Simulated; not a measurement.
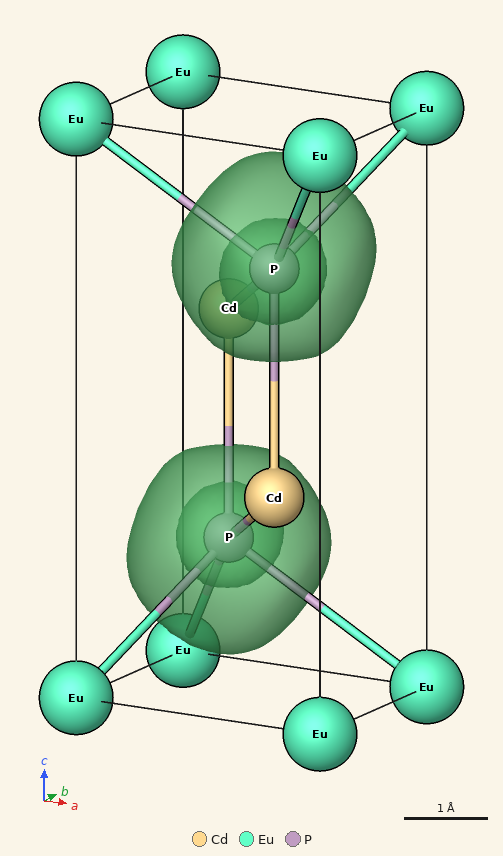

EuCd$_{2}$P$_{2}$. Isosurface of the electron localisation function at 0.7 (green), seen slightly off an axis. Core shells and regions of very low density are left out. Sticks mark near contacts.

Space group P-3m1; a cell that goes back to a database of computed crystals (as listed there, or changed since), not necessarily the ambient phase; started from the EuCd2P2 prototype, which need not be the ambient phase; no Hubbard U on the f states and no spin–orbit coupling; spin-polarised.

Theory: DFT PBE, scalar-relativistic, plane waves, PAW.

In a PAW calculation such maps are meaningful between the atoms, not at the nuclei.

Input file:

```
crystal:
  lattice:
    - [4.3609202824, 0.0, 0.0]
    - [-2.1804601412, 3.7766677484, 0.0]
    - [0.0, 0.0, 7.0892175475]
  atoms:
    - { symbol: Cd, position: [0.6666666667, 0.3333333333, 0.3607880492] }
    - { symbol: Cd, position: [0.3333333333, 0.6666666667, 0.6392119508] }
    - { symbol: Eu, position: [0.0, 0.0, 0.0], spin: 7.45 }
    - { symbol: P, position: [0.6666666667, 0.3333333333, 0.7564076091] }
    - { symbol: P, position: [0.3333333333, 0.6666666667, 0.2435923909] }
basis:
  ecutwfc: 420
  ecutrho_ratio: 4
kpoints:
  mp_grid: { grid: [8, 8, 4] }
  band_path:
    path:
      - [[0.0, 0.0, 0.0], [0.5, 0.0, 0.0], [0.33333333, 0.33333333, 0.0], [0.0, 0.0, 0.0], [0.0, 0.0, 0.5], [0.5, 0.0, 0.5], [0.33333333, 0.33333333, 0.5], [0.0, 0.0, 0.5]]
      - [[0.5, 0.0, 0.5], [0.5, 0.0, 0.0]]
      - [[0.33333333, 0.33333333, 0.5], [0.33333333, 0.33333333, 0.0]]
    npoints: 14
hamiltonian:
  xc: pbe
scf:
  occupations: { method: gaussian, width: 0.05 }
  lower_state_search: "off"
  n_extra_bands: 26
output:
  forces: true
  stress: true
  eigenvalues: true
  populations: true
  hubbard: { sites: [{ species: Eu, l: f }] }
  dos: { projected: true, de: 0.02, nscf_kmesh: { grid: [12, 12, 6] } }
  bader: true
  write_density: true
  write_potential: true
  elf: true
  volumetric_format: npy
magnetization:
  spin_polarized: true
checkpoint:
  read: start.run
  write: ck
  compress: false
  write_wavefunctions: false
  write_every: 100000
```

Launched as:

```sh
dft run input.yaml --threads 4 --pin off --max-ram 7168MiB --backend cpu --events-out ev --progress --plain --runs-dir out
```

Below, planes, directions and counts refer to the conventional cell (a = 4.36 Å, b = 4.36 Å, c = 7.09 Å, α = 90.00°, β = 90.00°, γ = 120.00°).

Question: Where are the electrons localised?

Answer: The ELF exceeds this value in two regions wrapped around P (the valence shell of each), counted in one cell of 5 atoms. Any copies at cell faces, edges or corners count once.

Values along some short contacts:
Cd–P (2.65 Å): the ELF peaks at about 0.85 in the valence shell of P, 0.9 Å from its nucleus, and is about 0.35 at the midpoint. Eu–P (3.05 Å): the ELF peaks at about 0.85 in the valence shell of P, 0.9 Å from its nucleus, and drops to about 0.10 between the two atoms.

Run time: the run behind this (5 atoms in its input, 3 SCF iterations) needed 42 s on 4 threads of Arm Neoverse V1, with a peak memory of 1.2 GiB. The host was shared, so the time is rough. The program was a development build.
